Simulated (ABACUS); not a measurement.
Geometry relaxation, with input and output: Ge (part 1 of 5)

The run: geometry relaxation of Ge (Fd-3m, 2 atoms in the cell). Method and program: Kohn-Sham DFT of a periodic cell, revPBE, PseudoDojo NC SR 0.5 PBE stringent, no spin polarisation (ABACUS 3.10.1).

The structure derives from an entry of the Crystallography Open Database.

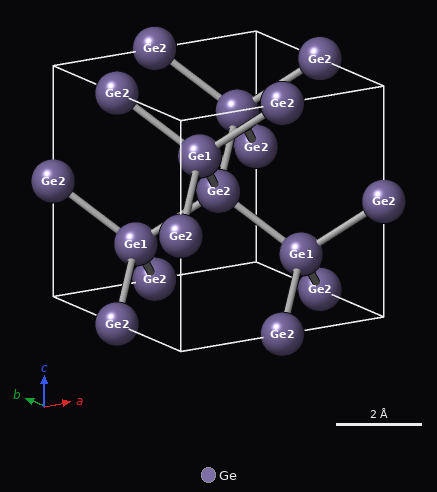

**Figure 1.** The starting structure (ball-and-stick view of the cell 4 times as large as that of the calculation, set on its symmetry axes, seen at an oblique angle; atoms are numbered from 1 in the order of the input). Near neighbours in the crystal (not all of them lie inside the picture): Ge has 4 Ge at 2.45 Å.

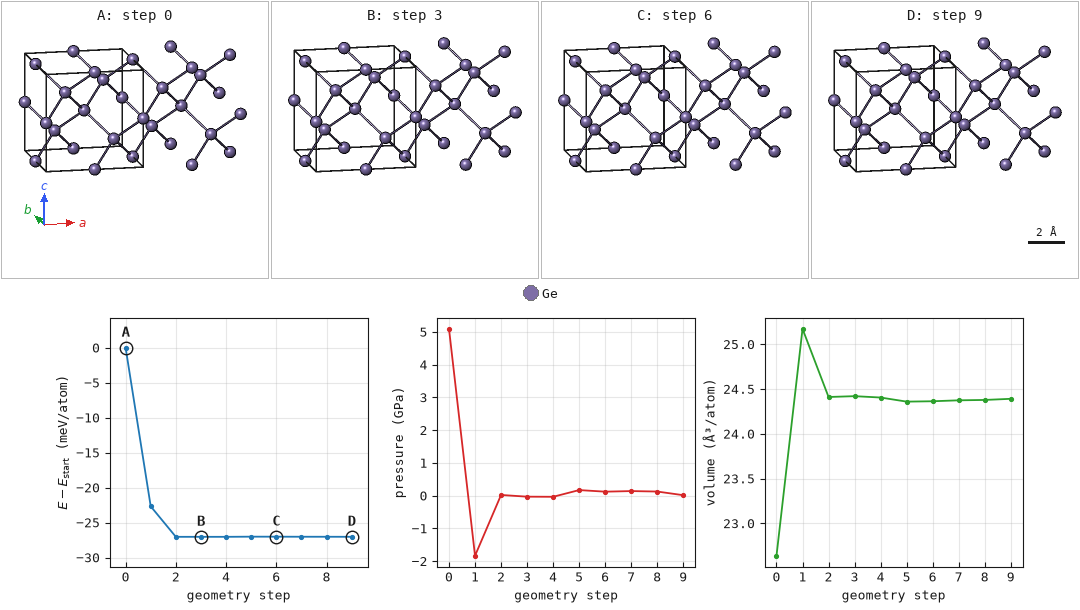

**Figure 2.** Frames of the relaxation (ball-and-stick view of the cell 4 times as large as that of the calculation, set on its symmetry axes, repeated 2 × 1 × 1, seen slightly off an axis) above the curves, on which the letters mark them (steps are counted from 0).

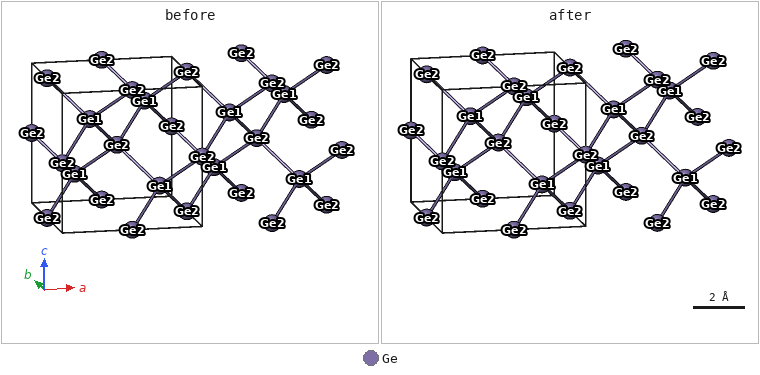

**Figure 3.** Before (left) and after (right) the relaxation, at one scale (ball-and-stick view of the cell 4 times as large as that of the calculation, set on its symmetry axes, repeated 2 × 1 × 1, seen slightly off an axis). The atoms keep their places relative to the cell (all moves are under 0.005 Å). The volume changes by +7.7 %, with a = b = c 5.658 → 5.800 Å (+2.5 %). Distances before and after: Ge1–Ge2 2.450 → 2.512 Å. The space group stays Fd-3m (No. 227). Over 9 geometry steps the energy falls by 27.0 meV per atom. All forces vanish by symmetry, so only the cell relaxes. Pressure: 5.09 GPa at the start and 0.02 GPa at the end. (Atoms are counted from 1 in the order of the input.)

The input that produced these results follows, with the program's output.

## The input
```
INPUT_PARAMETERS
suffix              Ge
calculation         cell-relax
basis_type          pw
pseudo_dir          ./
symmetry            1
dft_functional      revpbe
ecutwfc             124
pseudo_rcut         7
nspin               1
nbands              27
ks_solver           dav
smearing_method     fd
smearing_sigma      0.00367493
scf_thr             1e-08
scf_nmax            100
mixing_type         broyden
mixing_beta         0.7
cal_force           1
cal_stress          1
relax_nmax          60
force_thr_ev        0.005
relax_method        cg
out_stru            1
stress_thr          0.2
kpar                4
```

## File STRU
```
ATOMIC_SPECIES
Ge 72.6300 Ge.upf

LATTICE_CONSTANT
1.8897261246

LATTICE_VECTORS
0.0000000000 2.8289100000 2.8289100000
2.8289100000 0.0000000000 2.8289100000
2.8289100000 2.8289100000 0.0000000000

ATOMIC_POSITIONS
Cartesian

Ge
0.0
2
4.2433650000 4.2433650000 4.2433650000 1 1 1
2.8289100000 2.8289100000 2.8289100000 1 1 1
```

## File KPT
```
K_POINTS
0
Gamma
6 6 6 0 0 0
```

Run as:
```bash
OMP_NUM_THREADS=1 mpirun -np 4 abacus > log
```

## The program's output
```
ABACUS v3.10.1

               Atomic-orbital Based Ab-initio Computation at UStc

 ------------------------------------------------------------------------------------

 READING GENERAL INFORMATION
                           global_out_dir = OUT.Ge/
                           global_in_card = INPUT
                               pseudo_dir = ./
                              orbital_dir =
                                    DSIZE = 4
                                    GSIZE = 1

 READING UNITCELL INFORMATION
                                    ntype = 1
                  lattice constant (Bohr) = 1.88973
              lattice constant (Angstrom) = 1

 READING ATOM TYPE 1
                               atom label = Ge
                      L=0, number of zeta = 1
                      L=1, number of zeta = 1
                      L=2, number of zeta = 1
             number of atom for this type = 2

                        TOTAL ATOM NUMBER = 2
CARTESIAN COORDINATES ( UNIT =       1.889726124600 Bohr ).
    atom                   x                   y                   z     mag                  vx                  vy                  vz
tauc_Ge1            4.2433650000        4.2433650000        4.2433650000  0.0000        0.0000000000        0.0000000000        0.0000000000
tauc_Ge2            2.8289100000        2.8289100000        2.8289100000  0.0000        0.0000000000        0.0000000000        0.0000000000

                          Volume (Bohr^3) = 305.551
                             Volume (A^3) = 45.278

 Lattice vectors: (Cartesian coordinate: in unit of a_0)
                   +0            +2.82891            +2.82891
             +2.82891                  +0            +2.82891
             +2.82891            +2.82891                  +0
 Reciprocal vectors: (Cartesian coordinate: in unit of 2 pi/a_0)
            -0.176747           +0.176747           +0.176747
            +0.176747           -0.176747           +0.176747
            +0.176747           +0.176747           -0.176747
 The esolver type has been set to : ksdft_pw

                PAO radial cut off (Bohr) = 7

 Read in pseudopotential file is Ge.upf
                     pseudopotential type = NC
          exchange-correlation functional = PBE
                 nonlocal core correction = 1
                        valence electrons = 22
                                     lmax = 2
                           number of zeta = 5
                     number of projectors = 6
                           L of projector = 0
                           L of projector = 0
                           L of projector = 1
                           L of projector = 1
                           L of projector = 2
                           L of projector = 2
 XC functional updated to : revpbe
          exchange-correlation functional = REVPBE
     initial pseudo atomic orbital number = 26

 SETUP THE ELECTRONS NUMBER
            electron number of element Ge = 22
      total electron number of element Ge = 44
            AUTOSET number of electrons:  = 44
                           occupied bands = 22
                                   NBANDS = 27
                                   NLOCAL = 18

%%%%%%%%%%%%%%%%%%%%%%%%%%%%%%%%%%%%%%%%%%%%%%%%%%%%%%%%%%%%%%%%%%%%%%%%%%%%%%%%%%%%%%%%%%%%%%%%%%%%%%%%%%
 Warning: the number of valence electrons in pseudopotential > 4 for Ge: [Ar] 3d10 4s2 4p2
 Pseudopotentials with additional electrons can yield (more) accurate outcomes, but may be less efficient.
 If you're confident that your chosen pseudopotential is appropriate, you can safely ignore this warning.
%%%%%%%%%%%%%%%%%%%%%%%%%%%%%%%%%%%%%%%%%%%%%%%%%%%%%%%%%%%%%%%%%%%%%%%%%%%%%%%%%%%%%%%%%%%%%%%%%%%%%%%%%%

 SETUP THE PLANE WAVE BASIS
 energy cutoff for charge/potential (unit:Ry) = 496
            fft grid for charge/potential = [ 54, 54, 54 ]
                        fft grid division = [ 1, 1, 1 ]
        big fft grid for charge/potential = [ 54, 54, 54 ]
                                     nbxx = 157464
                                     nrxx = 157464

 SETUP PLANE WAVES FOR CHARGE/POTENTIAL
                    number of plane waves = 57001
                         number of sticks = 1945

 PARALLEL PW FOR CHARGE/POTENTIAL
     PROC   COLUMNS(POT)             PW
        1           1945          57001
 --------------- sum -------------------
        1           1945          57001
                            number of |g| = 482
                                  max |g| = 44.8284
                                  min |g| = 0

----------- Double Check Mixing Parameters Begin ------------
mixing_type: broyden
mixing_beta: 0.7
mixing_gg0: 1
mixing_gg0_min: 0.1
mixing_ndim: 8
----------- Double Check Mixing Parameters End ------------

 LATTICE VECTORS: (CARTESIAN COORDINATE: IN UNIT OF A0)
                   +0            +2.82891            +2.82891
             +2.82891                  +0            +2.82891
             +2.82891            +2.82891                  +0
                       right hand lattice = 1
                                   NORM_A = 4.00068
                                   NORM_B = 4.00068
                                   NORM_C = 4.00068
                           ALPHA (DEGREE) = 60
                           BETA  (DEGREE) = 60
                           GAMMA (DEGREE) = 60

 The lattice vectors have been changed (STRU_SIMPLE.cif)

(for optimal symmetric configuration:)
                             BRAVAIS TYPE = 3
                     BRAVAIS LATTICE NAME = 03. Cubic F (face-centered)
                                    ibrav = 3
                                    IBRAV = 3
                                  BRAVAIS = FACE CENTERED CUBIC
                       LATTICE CONSTANT A = 5.65782
Original cell was already a primitive cell.
                        ROTATION MATRICES = 48
              PURE POINT GROUP OPERATIONS = 24
                   SPACE GROUP OPERATIONS = 48
                                       C2 = 3
                                       C3 = 8
                                       C4 = 0
                                       C6 = 0
                                       S1 = 6
                                       S3 = 0
                                       S4 = 6
                                       S6 = 0
                              POINT GROUP = T_d
               POINT GROUP IN SPACE GROUP = O_h

 SETUP K-POINTS
                                    nspin = 1
                   Input type of k points = Monkhorst-Pack(Gamma)
                                   nkstot = 216
                       right hand lattice = 1
(for reciprocal lattice: )
                             BRAVAIS TYPE = 2
                     BRAVAIS LATTICE NAME = 02. Cubic I (body-centered)
                                    ibrav = 2
                       right hand lattice = 1
(for k-lattice: )
                             BRAVAIS TYPE = 2
                     BRAVAIS LATTICE NAME = 02. Cubic I (body-centered)
                                    ibrav = 2
                       right hand lattice = 1
                        ROTATION MATRICES = 48
                               nkstot_ibz = 16
K-POINTS REDUCTION ACCORDING TO SYMMETRY
     IBZ    DIRECT_X    DIRECT_Y    DIRECT_Z  WEIGHT  ibz2bz
       1  0.00000000  0.00000000  0.00000000  0.0046       0
       2  0.16666667  0.16666667  0.16666667  0.0370       1
       3  0.33333333  0.33333333  0.33333333  0.0370       2
       4  0.50000000  0.50000000  0.50000000  0.0185       3
       5  0.16666667  0.16666667  0.00000000  0.0278       7
       6  0.33333333  0.33333333  0.16666667  0.1111       8
       7  0.50000000  0.50000000  0.33333333  0.1111       9
       8  0.50000000  0.33333333  0.33333333  0.1111      10
       9  0.33333333  0.16666667  0.16666667  0.0556      11
      10  0.33333333  0.33333333  0.00000000  0.0278      14
      11  0.50000000  0.50000000  0.16666667  0.1111      15
      12 -0.33333333  0.33333333  0.33333333  0.0556      16
      13  0.50000000  0.50000000  0.00000000  0.0139      21
      14  0.50000000  0.33333333  0.16666667  0.1111      51
      15  0.50000000  0.33333333 -0.33333333  0.1111      52
      16  0.50000000  0.33333333 -0.16666667  0.0556      58

                               nkstot now = 16
[... K-POINTS DIRECT COORDINATES: 16 rows ...]

           k-point number in this process = 4
       minimum distributed K point number = 4
[... stars of the k points ...]

[... K-POINTS CARTESIAN COORDINATES: 4 rows ...]

[... K-POINTS DIRECT COORDINATES: 4 rows ...]

 SETUP PLANE WAVES FOR WAVE FUNCTIONS
     energy cutoff for wavefunc (unit:Ry) = 124
              fft grid for wave functions = [ 54, 54, 54 ]
                    number of plane waves = 8099
                         number of sticks = 535

 PARALLEL PW FOR WAVE FUNCTIONS
     PROC   COLUMNS(POT)             PW
        1            535           8099
 --------------- sum -------------------
        1            535           8099

 SETUP NONLOCAL PSEUDOPOTENTIALS IN PLANE WAVE BASIS
 Ge non-local projectors:
 projector 1 L=0
 projector 2 L=0
 projector 3 L=1
 projector 4 L=1
 projector 5 L=2
 projector 6 L=2
      TOTAL NUMBER OF NONLOCAL PROJECTORS = 36

 Init Non-Local PseudoPotential table :
 Init Non-Local-Pseudopotential done.

                                     npwx = 7150

 Make real space PAO into reciprocal space.
       max mesh points in Pseudopotential = 701
     dq(describe PAO in reciprocal space) = 0.01
                                    max q = 2235

 number of pseudo atomic orbitals for Ge is 5
WARNING: norm of atomic wavefunction # 4 of atomic type Ge is 0.999918, renormalized
WARNING: norm of atomic wavefunction # 5 of atomic type Ge is 0.995228, renormalized

 -------------------------------------------
 STEP OF RELAXATION : 1
 -------------------------------------------
                                 init_chg = atomic

 PW ALGORITHM --------------- ION=   1  ELEC=   1--------------------------------

 Notice: Threshold on eigenvalues was too large.
 hsover_error=0.44 > DRHO=0.0344075
 Origin diag ethr = 0.01
 New diag ethr = 7.8199e-05

 Density error is 0.0345339382516
                          Error Threshold = 7.81989543136e-05
----------------------------------------------------------
     Energy           Rydberg                 eV
----------------------------------------------------------
 E_KohnSham     -1118.7762533154     -15221.7318321806
 E_Harris       -1119.4433408366     -15230.8080235345
 E_Fermi        0.7530098387         10.2452244568
----------------------------------------------------------

 PW ALGORITHM --------------- ION=   1  ELEC=   2--------------------------------

 Density error is 0.00407859966127
                          Error Threshold = 7.84862232992e-05
----------------------------------------------------------
     Energy           Rydberg                 eV
----------------------------------------------------------
 E_KohnSham     -1118.7774811909     -15221.7485382838
 E_Harris       -1117.9023804397     -15209.8421817433
 E_Fermi        0.7628882667         10.3796273649
----------------------------------------------------------

 PW ALGORITHM --------------- ION=   1  ELEC=   3--------------------------------

 Density error is 0.00011057086414
                          Error Threshold = 9.26954468471e-06
----------------------------------------------------------
     Energy           Rydberg                 eV
----------------------------------------------------------
 E_KohnSham     -1118.7778214655     -15221.7531679577
 E_Harris       -1118.8998612558     -15223.4136044881
 E_Fermi        0.7721671730         10.5058733609
```

Time and hardware: the revPBE cell relaxation behind this (2 atoms in its input) took 3.5 min on 4 MPI ranks of Intel Xeon Platinum 8259CL (Skylake/Cascade Lake). The host was shared with other jobs.
